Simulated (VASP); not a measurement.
# A series of single points on Ti

System: Ti (Im-3m, 1 atom in the cell).
Method: Kohn-Sham DFT of a periodic cell, PBEsol, VASP PAW PBE potentials, recommended, no spin polarisation (VASP 6.6.1).

The 7 runs differ only in the geometry, by an even scaling of the cell at fixed fractional positions. The structure derives from an entry of the Crystallography Open Database.

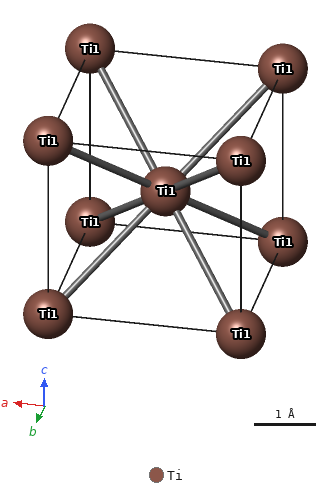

Figure 1. The structure of run 4 (ball-and-stick view of the cell 2 times as large as that of the calculation, set on its symmetry axes, seen at an oblique angle; atoms are numbered from 1 in the order of the input).

**INCAR of run 4**
```
SYSTEM = Ti
PREC = Accurate
ENCUT = 520
EDIFF = 1E-7
ISMEAR = -1
SIGMA = 0.05
LREAL = .FALSE.
LASPH = .TRUE.
NELM = 60
ALGO = Normal
ISIF = 2
LWAVE = .FALSE.
LCHARG = .FALSE.
GGA = PS
NBANDS = 12
```

**KPOINTS of run 4**
```
Automatic mesh
0
G
  11 11 11
  0 0 0
```

**POSCAR of run 4**
```
Ti
1.0
   -1.6410000000      1.6410000000      1.6410000000
    1.6410000000     -1.6410000000      1.6410000000
    1.6410000000      1.6410000000     -1.6410000000
Ti
1
Direct
    0.0000000000      0.0000000000      0.0000000000
```

Command:
```bash
cat potpaw_PBE.64/Ti_sv/POTCAR > POTCAR
mpirun -np 1 vasp_std > vasp.out
```

Run 5 differs from it as follows:
```diff
-   -1.6410000000      1.6410000000      1.6410000000
-    1.6410000000     -1.6410000000      1.6410000000
-    1.6410000000      1.6410000000     -1.6410000000
+   -1.6518678664      1.6518678664      1.6518678664
+    1.6518678664     -1.6518678664      1.6518678664
+    1.6518678664      1.6518678664     -1.6518678664
```

**Results, with one run withheld**

| run | volume per atom (Å³) | free energy per atom, from the lowest run given (meV) | pressure (GPa) |
| --- | --- | --- | --- |
| 1 | 16.616 | 0.00 | −0.90 |
| 2 | 16.969 | 4.32 | −3.12 |
| 3 | 17.323 | 13.31 | −5.13 |
| 4 | 17.676 | 26.54 | −6.96 |
| 5 | 18.030 | ? | ? |
| 6 | 18.383 | 64.18 | −10.13 |
| 7 | 18.737 | 87.93 | −11.50 |

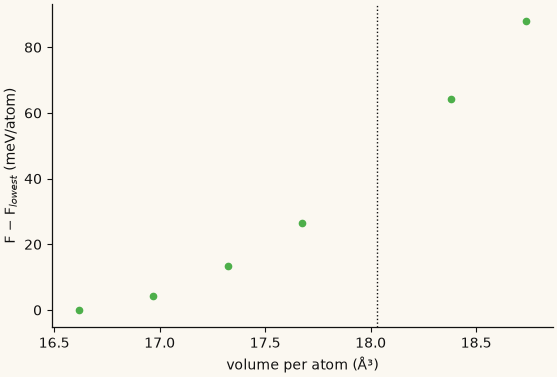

Figure 2. Free energy per atom of the runs given; the dotted line marks run 5.

Estimate the energy of run 5 from the others.

A cubic polynomial in V^(−2/3) (the Birch–Murnaghan form), fitted to the 6 runs given, misses them by at most 0.01 meV per atom. With x = V^(−2/3) − 0.14784 Å⁻², it reads F = 23.026 − 7217.6 x + 5.622e+05 x² − 6.495e+05 x³ (meV per atom). At run 5 it gives 43.64 meV per atom, and the run itself gives 43.60. The slope of the fit gives a pressure −dF/dV of −8.56 GPa there, and the run prints −8.62 GPa. The two needn't agree exactly: the fit is approximate, and the printed stress carries an error of its own. The fit has no minimum inside this range.

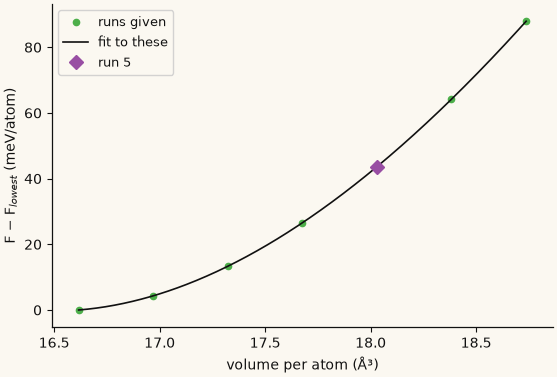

Figure 3. The fit and the withheld run.

**OSZICAR and lines of OUTCAR (run 5)**
```
N       E                     dE             d eps       ncg     rms          rms(c)
DAV:   1     0.864066024838E+02    0.86407E+02   -0.66324E+03  1344   0.120E+03
DAV:   2    -0.479979724225E+01   -0.91206E+02   -0.88850E+02  1368   0.294E+02
DAV:   3    -0.936752195092E+01   -0.45677E+01   -0.45159E+01  1916   0.653E+01
DAV:   4    -0.945606053935E+01   -0.88539E-01   -0.88482E-01  1488   0.824E+00
DAV:   5    -0.945817073529E+01   -0.21102E-02   -0.21102E-02  1604   0.111E+00    0.841E+00
DAV:   6    -0.819725485296E+01    0.12609E+01   -0.31288E+00  1448   0.242E+01    0.196E+00
DAV:   7    -0.819298335559E+01    0.42715E-02   -0.73028E-02  1572   0.265E+00    0.122E+00
DAV:   8    -0.820010227172E+01   -0.71189E-02   -0.34729E-02  1440   0.228E+00    0.117E-01
DAV:   9    -0.820048401796E+01   -0.38175E-03   -0.22580E-03  1672   0.502E-01    0.738E-02
DAV:  10    -0.820051375215E+01   -0.29734E-04   -0.33051E-04  1428   0.206E-01    0.214E-02
DAV:  11    -0.820050546022E+01    0.82919E-05   -0.44306E-05  1448   0.101E-01    0.106E-02
DAV:  12    -0.820050527743E+01    0.18279E-06   -0.32330E-06  1616   0.208E-02    0.107E-03
DAV:  13    -0.820050542091E+01   -0.14348E-06   -0.13540E-07  1372   0.344E-03    0.224E-03
DAV:  14    -0.820050531127E+01    0.10964E-06   -0.10345E-07   976   0.468E-03    0.105E-04
DAV:  15    -0.820050530949E+01    0.17774E-08   -0.57623E-09   720   0.808E-04
   1 F= -.82005053E+01 E0= -.81888352E+01  d E =-.233403E-01
[... from OUTCAR:]
  free energy    TOTEN  =        -8.20050531 eV
  energy without entropy =       -8.17716502  energy(sigma->0) =       -8.18883516
 E-fermi :   7.5725     XC(G=0): -11.4541     alpha+bet :-15.5806
  free  energy   TOTEN  =        -8.2005053095 eV
  energy  without entropy=       -8.1771650165  energy(sigma->0) =       -8.18883516
```

Wall time of the runs: PBEsol single point, 9.6 s; PBEsol equation of state (5 runs), 9.6 to 10 s each. They ran on one MPI rank of Intel Xeon Platinum 8259CL (Skylake/Cascade Lake). This isn't a like-for-like benchmark. The hosts were shared, so the times are rough.
